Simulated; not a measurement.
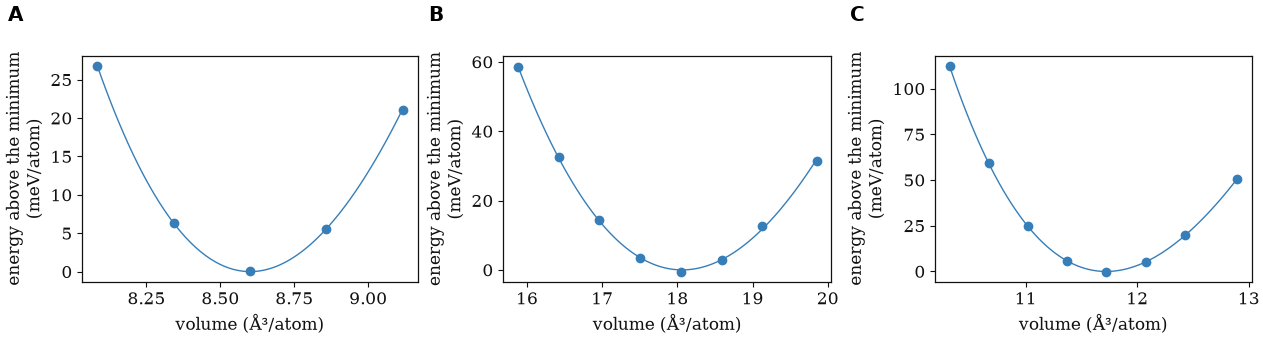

Each panel shows the energy above the minimum against volume for one of these solids: BaFeO₃, Pm-3m (No. 221); Fe₂B, I4/mcm (No. 140); MnSe, Fm-3m (No. 225).

Calculation: third-order Birch-Murnaghan fit to density functional energies at scaled volumes of the given relaxed cell, shape and atoms relaxed at each volume (as far as symmetry leaves them free); energies count from the fitted minimum; plane waves with PAW datasets, Γ-centred k mesh. Level: PBEsol, collinear spin. The state reached is ferromagnetic.

### Match the panels to the solids.

A is Fe₂B (energy above the minimum from 0.1 meV/atom to 26.8 meV/atom, V0 8.601 Å³/atom, B0 245 GPa); B is MnSe (energy above the minimum from −0.5 meV/atom to 58.5 meV/atom, V0 18.06 Å³/atom, B0 63.5 GPa); C is BaFeO₃ (energy above the minimum from −0.1 meV/atom to 112.3 meV/atom, V0 11.72 Å³/atom, B0 167 GPa).

For BaFeO₃, limits of the calculation: another magnetic order may lie lower.

For MnSe, limits of the calculation: another magnetic order may lie lower; pressure derivative unusual.

Run times: 21 of the runs behind this (inputs of 2 to 6 atoms) took 9.7 s to 2 min of wall time each (median 18 s), on 1 to 2 threads of various Arm Neoverse and Intel Xeon processors. The hosts were shared, so the times are rough. The program was a development build.
